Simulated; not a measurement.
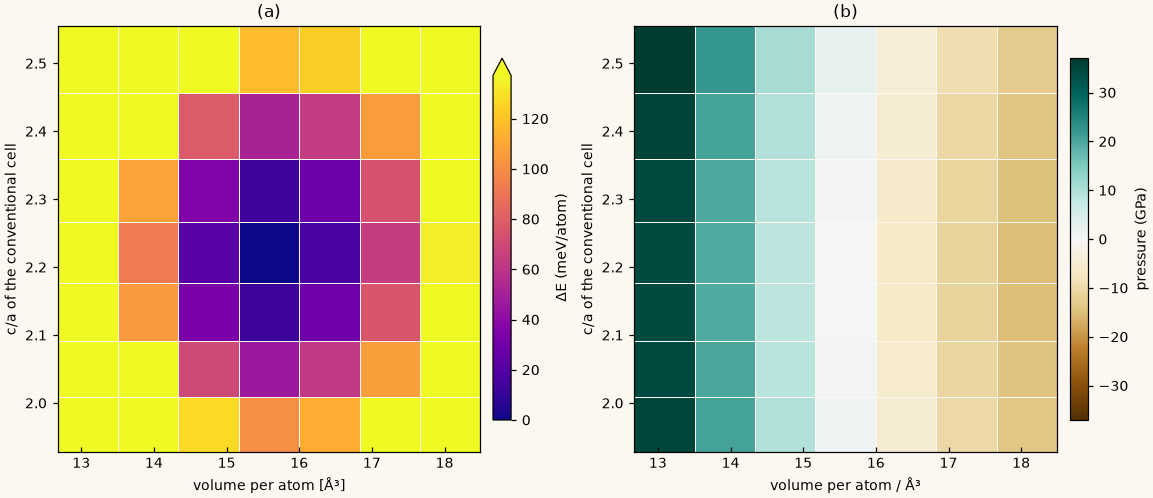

TaAl3 (I4/mmm, No. 139; 4 atoms in the cell). 
- The energy is mapped over volume and the cell's shape.
- Coordinates scanned: (1) volume per atom; (2) c/a of the conventional cell.
- Nothing is relaxed (symmetry fixes all fractional coordinates).
- The scan uses a 7 × 7 grid.
- Points are written as (first, second).
- Energies: meV/atom, counted from the lowest grid point.
- Theory: DFT PBEsol, scalar-relativistic, plane waves, PAW. Settings: cutoff 420 eV, k-mesh 16×16×16, gaussian smearing 0.15 eV, no spin polarisation.

Panel (a) is the energy; panel (b) is the computed pressure, in GPa.

In the figure: one coloured cell a grid point, one colour for all values above the top of the scale.

**How does the pressure vary over the map, and what is it at the lowest grid point?**

It runs from −15.1 GPa at (18.08 Å³, 2.221) to 37.0 GPa at (13.09 Å³, 2.505). At the lowest grid point, (15.58 Å³, 2.221), it is 0.0 GPa. The pressure is minus the slope of the energy with volume, so it vanishes at the true minimum, which need not be a grid point.

Run time: the run behind this (4 atoms in its input) took 7.5 min on 2 threads of Arm Neoverse V2. Launch command: `dft run input.yaml --threads 2 --pin off --max-ram 4096MiB --backend cpu --events-out ev --progress --plain --runs-dir out`. The host was shared, so the time is rough. The program was a development build.
